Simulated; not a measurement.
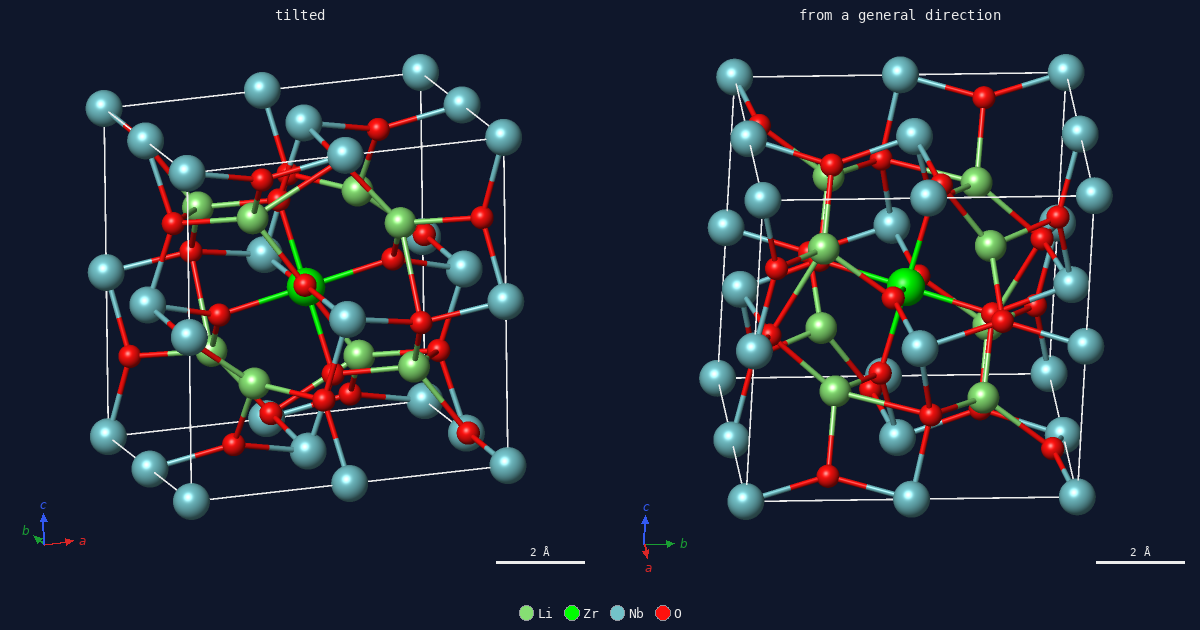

The figure gives a ball-and-stick picture of the atoms, viewed slightly off an axis and from a general direction. Lines trace the edges of the supercell. The host is LiNbO3, in a cell of 40 sites, and the cell is neutral.

Name the defect and give its surroundings.

Answer. Zirconium on a niobium site (a substitutional impurity). It is bonded to six O in an octahedral arrangement at about 2.1 Å.

The calculation used DFT PBE, scalar-relativistic, plane waves, PAW, with 420 eV cutoff, 2×2×2 k-mesh, Gaussian smearing of 0.01 eV, collinear spins.

Does the cell have a net magnetic moment?

Answer. Yes, a net moment of 1.0 μB per cell in this solution.

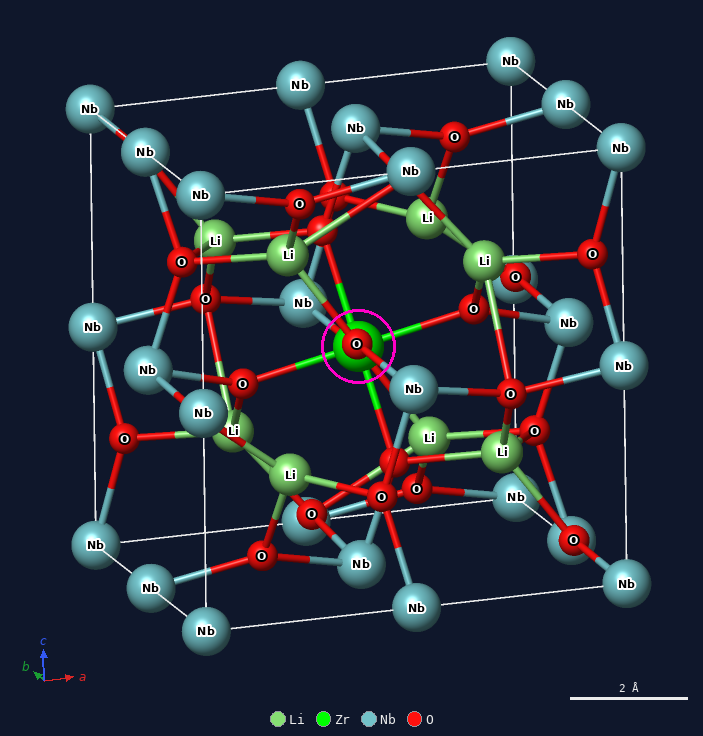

The same cell with a ring at the defect's site.

The atoms were relaxed in the host's cell with DFT PBE, scalar-relativistic, plane waves, PAW.

Timing: the PBE relaxation behind this (40 atoms in its input) took 2.5 min (wall time) on 4 threads of virtual AMD Turin (Zen 5), with a peak memory of 1.8 GiB. The machine was shared, and the program was a development build.
